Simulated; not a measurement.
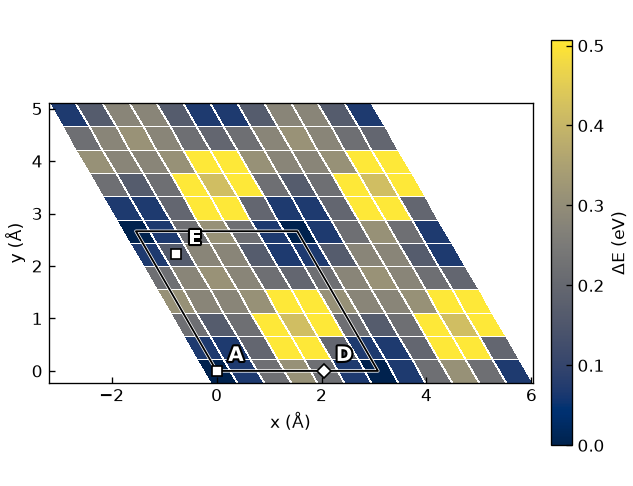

Cu on a SiC(111) slab cut from the F-43m phase, its upper half relaxed before the scan (24 atoms of substrate and one adsorbate in a 2 × 2 cell). Cu is moved over the surface cell at a fixed height above a rigid substrate; the origin of the map has the adsorbate above Si21; the height is held at 2.80 Å. Places are given modulo a cell vector. The map is drawn in real space over the plane of the surface. Grid: 6 × 6 points; 10 points were computed and 26 follow by symmetry. Places are given in fractions of the 1 × 1 surface cell. All energies are given in eV relative to the lowest grid point. Energies and slopes of some neighbouring points disagree (a jump in structure or state, or too coarse a mesh). The magnetic moment jumps between some neighbouring points. At a fixed height the lowest place need not be the adsorption site. The calculation used an electronic-structure code, DFT PBE+D3(BJ), scalar-relativistic, plane waves, PAW. Settings: cutoff 420 eV, k-mesh 6×6×1, gaussian smearing 0.05 eV, spin-polarised.

Drawn: one coloured cell a grid point, the outline of one cell of the 2 × 2 shown, lettered points.

Question: Rank the lettered points by energy, lowest first.

Answer: A (0.000 eV), E (0.165 eV), D (0.221 eV).

PAW datasets: the set soft_1.

Timing: a run of the calculation behind this (25 atoms in its input) took 1.8 h of wall time on 2 threads of Arm Neoverse N1. Command: `dft run input.yaml --threads 2 --pin off --max-ram 6144MiB --backend cpu --events-out ev --progress --plain --runs-dir out`. The host was shared, so the time is rough. The program was a development build.
